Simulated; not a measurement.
**Geometry relaxation, with input and output: WSe2 (part 2 of 2)**

WSe2 (P6₃/mmc, 6 atoms in the cell); DFT PBE+D3(BJ), scalar-relativistic, plane waves, PAW, no spin polarisation; cutoff 420 eV, 12×12×2 k-mesh, Gaussian smearing of 0.02 eV. The structure derives from an entry of the Crystallography Open Database.

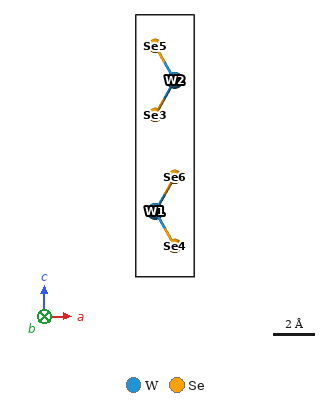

The geometry at step 4 of the log (ball-and-stick view of the cell of the calculation, along the b axis; atoms are numbered from 1 in the order of the input).

```
basis re-selected at this cell: Δ(F+E_penalty+E_count) = +4.625e-4 eV, ΔP = +0.000 GPa vs the last step (what re-selecting the basis moved, of the pressure what is left beyond the Pulay correction that the steps carried, after the strain that the cell walked since its last selection, with what the two solves' SCF thresholds leave and, on support functions, any second-order correction that the steps lacked; it is no measure of the basis error at this ecutwfc). This SCF's stress stands 1.36e-2 GPa from its target on what of the cell is left free (relax.cell.stress_tol is 5.00e-2 GPa) and its largest allowed force component is 1.64e-3 eV/Å (relax.f_tol is 5.00e-3 eV/Å): within both
SCF converged after 6 iterations
Free energy (F): -42652.011458 eV
Harris-Foulkes:  -42652.011458 eV  (|F-HF|=2.91e-11)
Internal energy: -42652.011458 eV  (E = F + TS)
E sigma→0 (E₀):  -42652.011458 eV
Fermi energy:    13.795921 eV
--- Per-component energies (eV) ---
  E_band       = -1649.037159
  E_kinetic    = 1379.903264
  E_local      = -11078.102526  (includes V_loc(G=0)·N_el)
  E_nonlocal   = -2379.683073
  E_hartree    = 5339.483331
  E_xc         = -953.508897
  E_vxc        = -874.204586  (∫ρ·V_xc dr)
  E_paw        = -24771.118829  (= ΣΔE_a)
  E_vpaw       = 624.085842  (= ΣTr[D̂ρ^β])
  E_aug_tail   = -0.002511  (compensation charges beyond the density's cutoff)
  E_ewald      = -10186.128610
  E_disp       = -2.853607  (pairwise vdW)
  E_smearing   = -0.000000  (= −TS)
  E_closure    = -0.000000  (closes the sum)
  Σ components = -42652.011458   (vs F -42652.011458, Δ=0.00e0)
--- Forces (eV/Å), atoms counted from 1 ---
  atom   1  W     -0.00000000     0.00000000    -0.00000000
  atom   2  W      0.00000000    -0.00000000     0.00000000
  atom   3  Se    -0.00000000    -0.00000000     0.00164031
  atom   4  Se     0.00000000     0.00000000     0.00164031
  atom   5  Se    -0.00000000     0.00000000    -0.00164031
  atom   6  Se     0.00000000     0.00000000    -0.00164031
  max |Σ_I F_I| component: 5.78e-18 eV/Å
--- Stress (GPa, compression-positive) ---
       -0.005514       0.000000       0.000000
        0.000000      -0.005514      -0.000000
        0.000000      -0.000000      -0.013639
  P = ⅓ Tr σ = -0.0082 GPa (-0.082 kbar)
--- Band table (eV; the first three rows and the last of 38) ---
  k-point 0: bands = ["-60.9109", "-60.9109", "-34.5235", "-34.5235", "-34.5234", "-34.5234", "-34.5230", "-34.5230", "-34.5229", "-34.5229", "-34.4965", "-34.4965", "-34.4960", "-34.4960", "-34.4954", "-34.4954", "-34.4950", "-34.4950", "-34.4854", "-34.4850", "-34.4834", "-34.4830", "-25.2040", "-25.2039", "-25.0619", "-25.0619", "-25.0619", "-25.0619", "-2.0031", "-1.6851", "-0.8735", "-0.3524", "6.0838", "7.3564", "9.5552", "10.7148", "10.7148", "10.7371", "10.7371", "11.8241", "11.8241", "11.8950", "11.8950", "12.1530", "12.3884", "13.3488", "15.9815", "15.9815", "16.0294", "16.0294", "16.0466", "16.0466", "16.2896", "16.2896", "17.9129", "18.5935"]
  k-point 1: bands = ["-60.9109", "-60.9109", "-34.5235", "-34.5235", "-34.5235", "-34.5235", "-34.5229", "-34.5229", "-34.5229", "-34.5229", "-34.4963", "-34.4963", "-34.4963", "-34.4963", "-34.4951", "-34.4951", "-34.4951", "-34.4951", "-34.4852", "-34.4852", "-34.4832", "-34.4832", "-25.2040", "-25.2040", "-25.0619", "-25.0619", "-25.0619", "-25.0619", "-1.8736", "-1.8736", "-0.5872", "-0.5872", "6.6018", "6.6018", "10.6878", "10.6878", "10.7257", "10.7257", "10.7257", "10.7257", "11.8595", "11.8595", "11.8595", "11.8595", "13.1442", "13.1442", "15.9808", "15.9808", "15.9808", "15.9808", "16.1921", "16.1921", "16.1921", "16.1921", "18.2857", "18.2857"]
  k-point 2: bands = ["-60.9102", "-60.9102", "-34.5235", "-34.5234", "-34.5232", "-34.5231", "-34.5230", "-34.5229", "-34.5227", "-34.5226", "-34.4966", "-34.4966", "-34.4961", "-34.4961", "-34.4956", "-34.4954", "-34.4951", "-34.4950", "-34.4853", "-34.4849", "-34.4832", "-34.4829", "-25.2006", "-25.2006", "-25.0783", "-25.0783", "-25.0657", "-25.0657", "-1.8966", "-1.5796", "-0.8125", "-0.3040", "6.2213", "7.4923", "9.4643", "10.3861", "10.4235", "10.8128", "10.8443", "11.3472", "11.6385", "11.7179", "11.8182", "12.1839", "12.5406", "13.1637", "15.7484", "15.7986", "15.8423", "15.8758", "15.8839", "16.1341", "16.1704", "16.2559", "18.5318", "19.1049"]
  k-point 37: bands = ["-60.8987", "-60.8987", "-34.5217", "-34.5217", "-34.5204", "-34.5204", "-34.5203", "-34.5203", "-34.5201", "-34.5201", "-34.4983", "-34.4983", "-34.4974", "-34.4974", "-34.4964", "-34.4964", "-34.4963", "-34.4963", "-34.4829", "-34.4829", "-34.4806", "-34.4806", "-25.2428", "-25.2428", "-25.2162", "-25.2162", "-25.1473", "-25.1473", "0.5008", "0.5008", "0.5817", "0.5817", "7.5560", "7.5560", "7.6574", "7.6574", "8.6098", "8.6098", "8.9093", "8.9093", "9.9440", "9.9440", "10.5512", "10.5512", "12.9873", "12.9873", "14.7256", "14.7256", "15.6990", "15.6990", "16.5250", "16.5250", "17.6828", "17.6828", "19.5832", "19.5832"]
--- Relaxed structure (5 steps of the walk, 4 accepted, 1 SCFs on fresh bases) ---
  F+E_penalty+E_count = -42652.01145766 eV   max|allowed force component| = 1.640e-3 eV/Å   (the final SCF, on the basis selected at the relaxed cell)
  cell:  # Å, volume = 119.0815 Å³
    - [3.2790275603757575, -2.8771337456177e-11, 1.1937653183136083e-33]
    - [-1.6395137801629622, 2.839721167009104, -3.0150234719944916e-34]
    - [4.5380468270978105e-33, 1.34460646728824e-33, 12.788611346179456]
  atoms:
    - { symbol: W, position: [0.33333333333333337, 0.6666666666666667, 0.25] }
    - { symbol: W, position: [0.6666666666666666, 0.33333333333333337, 0.75] }
    - { symbol: Se, position: [0.33333333333333337, 0.6666666666666667, 0.618291222536219] }
    - { symbol: Se, position: [0.6666666666666666, 0.33333333333333337, 0.11829122253621903] }
    - { symbol: Se, position: [0.33333333333333337, 0.6666666666666667, 0.8817087774637811] }
    - { symbol: Se, position: [0.6666666666666666, 0.33333333333333337, 0.3817087774637809] }
```

Trajectory as extended XYZ (Å, eV, eV/Å), 6 frames, from step=1 to step=6:
```
6
Lattice="3.2900 0.0000 0.0000 -1.6450 2.8492 0.0000 0.0000 0.0000 12.9700" Properties=species:S:1:pos:R:3:forces:R:3 step=1 energy=-42652.00076 pressure_GPa=-0.09
W     0.0000    1.8995    3.2425    0.0000   0.0000   0.0000
W     1.6450    0.9497    9.7275    0.0000   0.0000   0.0000
Se    0.0000    1.8995    8.0544    0.0000   0.0000  -0.1738
Se    1.6450    0.9497    1.5694    0.0000   0.0000  -0.1738
Se    0.0000    1.8995   11.4006    0.0000   0.0000   0.1738
Se    1.6450    0.9497    4.9156    0.0000   0.0000   0.1738
6
Lattice="3.2342 0.0000 0.0000 -1.6171 2.8009 0.0000 0.0000 0.0000 12.5943" Properties=species:S:1:pos:R:3:forces:R:3 step=2 energy=-42651.94511 pressure_GPa=0.94 accepted=F
W     0.0000    1.8673    3.1486    0.0000   0.0000   0.0000
W     1.6171    0.9336    9.4457    0.0000   0.0000   0.0000
Se    0.0000    1.8673    7.7246    0.0000   0.0000   0.4515
Se    1.6171    0.9336    1.4275    0.0000   0.0000   0.4515
Se    0.0000    1.8673   11.1669    0.0000   0.0000  -0.4515
Se    1.6171    0.9336    4.8697    0.0000   0.0000  -0.4515
6
Lattice="3.2798 0.0000 0.0000 -1.6399 2.8404 0.0000 0.0000 0.0000 12.8281" Properties=species:S:1:pos:R:3:forces:R:3 step=3 energy=-42652.01157 pressure_GPa=-0.18
W     0.0000    1.8936    3.2070    0.0000   0.0000   0.0000
W     1.6399    0.9468    9.6210    0.0000   0.0000   0.0000
Se    0.0000    1.8936    7.9360    0.0000   0.0000   0.0089
Se    1.6399    0.9468    1.5220    0.0000   0.0000   0.0089
Se    0.0000    1.8936   11.3061    0.0000   0.0000  -0.0089
Se    1.6399    0.9468    4.8921    0.0000   0.0000  -0.0089
6
Lattice="3.2791 0.0000 0.0000 -1.6396 2.8398 0.0000 0.0000 0.0000 12.7907" Properties=species:S:1:pos:R:3:forces:R:3 step=4 energy=-42652.01190 pressure_GPa=-0.06
W     0.0000    1.8932    3.1977    0.0000   0.0000   0.0000
W     1.6396    0.9466    9.5930    0.0000   0.0000   0.0000
Se    0.0000    1.8932    7.9082    0.0000   0.0000   0.0097
Se    1.6396    0.9466    1.5129    0.0000   0.0000   0.0097
Se    0.0000    1.8932   11.2779    0.0000   0.0000  -0.0097
Se    1.6396    0.9466    4.8825    0.0000   0.0000  -0.0097
6
Lattice="3.2790 0.0000 0.0000 -1.6395 2.8397 0.0000 0.0000 0.0000 12.7886" Properties=species:S:1:pos:R:3:forces:R:3 step=5 energy=-42652.01192 pressure_GPa=-0.01
W     0.0000    1.8931    3.1972    0.0000   0.0000   0.0000
W     1.6395    0.9466    9.5915    0.0000   0.0000   0.0000
Se    0.0000    1.8931    7.9071    0.0000   0.0000   0.0017
Se    1.6395    0.9466    1.5128    0.0000   0.0000   0.0017
Se    0.0000    1.8931   11.2758    0.0000   0.0000  -0.0017
Se    1.6395    0.9466    4.8815    0.0000   0.0000  -0.0017
6
Lattice="3.2790 0.0000 0.0000 -1.6395 2.8397 0.0000 0.0000 0.0000 12.7886" Properties=species:S:1:pos:R:3:forces:R:3 step=6 energy=-42652.01146 pressure_GPa=-0.01
W     0.0000    1.8931    3.1972    0.0000   0.0000   0.0000
W     1.6395    0.9466    9.5915    0.0000   0.0000   0.0000
Se    0.0000    1.8931    7.9071    0.0000   0.0000   0.0016
Se    1.6395    0.9466    1.5128    0.0000   0.0000   0.0016
Se    0.0000    1.8931   11.2758    0.0000   0.0000  -0.0016
Se    1.6395    0.9466    4.8815    0.0000   0.0000  -0.0016
```

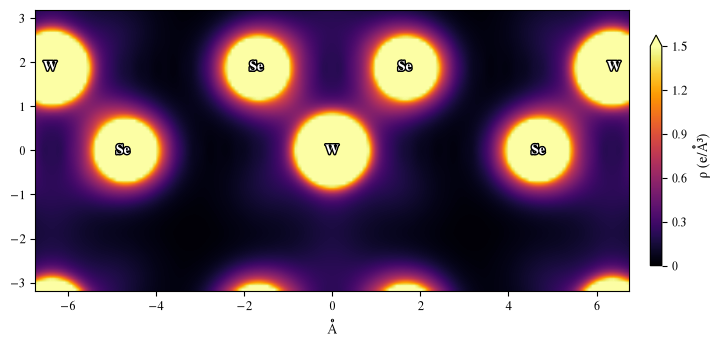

Valence charge density (pseudo) on the (110) plane of the conventional cell. Atoms in the plane: W and Se. W–Se (2.53 Å): the density is about 0.55 e/Å³ at the midpoint. Away from the nuclei the density in this plane falls to 0.02 e/Å³ at its lowest. The plotted fields are those of the smooth pseudo-waves, so they aren't physical inside the PAW spheres.

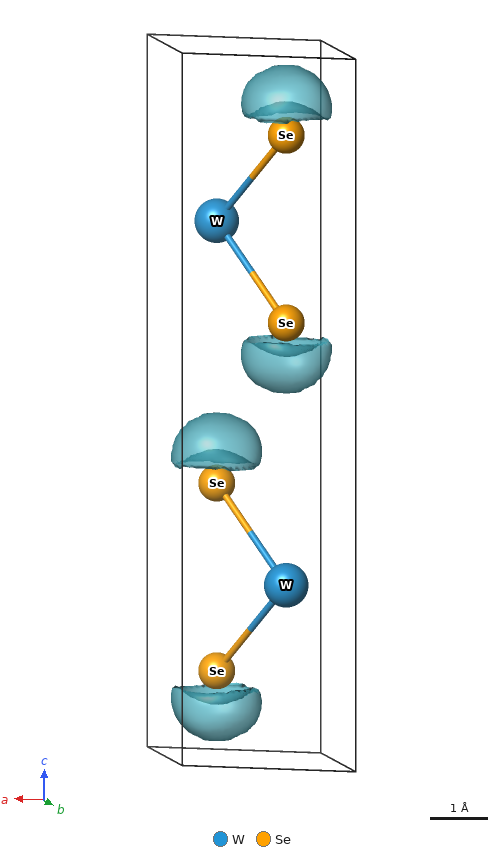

Isosurface of the electron localisation function at 0.8 (cyan), seen at an oblique angle. Core shells and regions of very low density are left out. Sticks mark near contacts. The outline is the cell set on symmetry axes. Profiles from the grid: W–Se (2.53 Å): the ELF is about 0.55 at the midpoint.

This output came from the following input.

The input:
```yaml
crystal:
  lattice:
    - [3.2899984505, 0.0, 0.0]
    - [-1.6449992252, 2.8492222365, 0.0]
    - [0.0, 0.0, 12.97]
  atoms:
    - { symbol: W, position: [0.3333333333, 0.6666666667, 0.25] }
    - { symbol: W, position: [0.6666666667, 0.3333333333, 0.75] }
    - { symbol: Se, position: [0.3333333333, 0.6666666667, 0.621] }
    - { symbol: Se, position: [0.6666666667, 0.3333333333, 0.121] }
    - { symbol: Se, position: [0.3333333333, 0.6666666667, 0.879] }
    - { symbol: Se, position: [0.6666666667, 0.3333333333, 0.379] }
basis:
  ecutwfc: 420
kpoints:
  mp_grid: { grid: [12, 12, 2] }
hamiltonian:
  xc: pbe
  dispersion: d3bj
scf:
  occupations: { method: gaussian, width: 0.02 }
output:
  forces: true
  stress: true
  eigenvalues: true
  write_density: true
  write_potential: true
  elf: true
  volumetric_format: npy
relax:
  adjacent_minimum: "off"
  f_tol: 0.005
  max_steps: 80
  cell: { stress_tol: 0.05 }
```

Command:
```bash
dft run input.yaml --threads 2 --pin off --max-ram 5120MiB --backend cpu --events-out ev --progress --plain --runs-dir out
```

Key numbers:

- outcome: converged
- space group (tolerance 0.01 Å): P6₃/mmc (194)
- electrons treated: 92
- free energy: −42652.0115 eV
- Fermi energy: 13.796 eV
- gap on the k-point mesh: 0.90 eV
- pressure: −0.01 GPa
- final volume: 119.08 Å³
- largest force (length of the vector) at the end: 0.002 eV/Å
- final cell: a = 3.279 Å, b = 3.279 Å, c = 12.789 Å, α = 90.00°, β = 90.00°, γ = 120.00°
- hardware: 2 threads of Intel Xeon (Granite Rapids), 32 GiB of memory available, shared host
- wall time: 24 s (CPU time 47 s)
- peak memory: 0.6 GiB

Remarks:

Spin–orbit coupling is left out, which matters for W.
